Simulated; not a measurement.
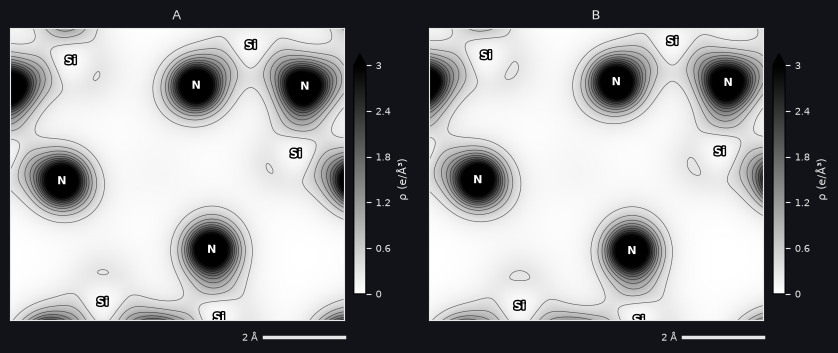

Si$_{3}$N$_{4}$. The valence charge density (pseudo) of two cells that differ in size and shape, on the (001) plane of each (indices in the axes of the calculation cell), at one length scale and on one colour scale: B has 10.6 Å³ an atom and A 10.1.

The calculation used an electronic-structure code, DFT, PBE, plane waves, PAW.

In a PAW calculation such maps are meaningful between the atoms, not at the nuclei.

The larger cell:

```
Si N
1.0
     7.68172    0.00000    0.00000
    -3.84086    6.65257    0.00000
     0.00000    0.00000    2.89483
Si N
6 8
Cartesian
  -1.3967 5.4775 2.1711
  2.2397 1.5292 0.7237
  4.0453 3.9483 0.7237
  -0.2045 2.7043 2.1711
  1.6011 5.1233 2.1711
  5.2375 1.1750 0.7237
  0.0000 4.4351 2.1711
  3.8409 2.2175 0.7237
  4.8697 4.4537 2.1711
  -1.4222 6.4441 0.7237
  2.4510 4.6621 0.7237
  1.3899 1.9904 2.1711
  -1.0289 2.1989 0.7237
  5.2630 0.2084 2.1711
```

The smaller cell: a = 7.454 Å, b = 7.454 Å, c = 2.932 Å, α = 90.00°, β = 90.00°, γ = 120.00°.

Question: What changes from the larger cell to the smaller?

Answer: From the larger cell to the smaller, the shortest Si–N contact goes from 1.74 to 1.70 Å, and the density at its midpoint from 1.1 to 1.2 e/Å³; the pressure goes from 1.8 to 14 GPa; the Kohn–Sham gap goes from 4.5 eV to 4.0 eV.

Timing: of two timed runs behind this (PBE single point; inputs of 14 atoms), the shorter needed 4 s of wall time and the longer 7.2 s, on one NVIDIA H100 GPU, with 2 threads of AMD EPYC 7R13 (Zen 3). The hosts were shared, so the times are rough. The program was a development build.
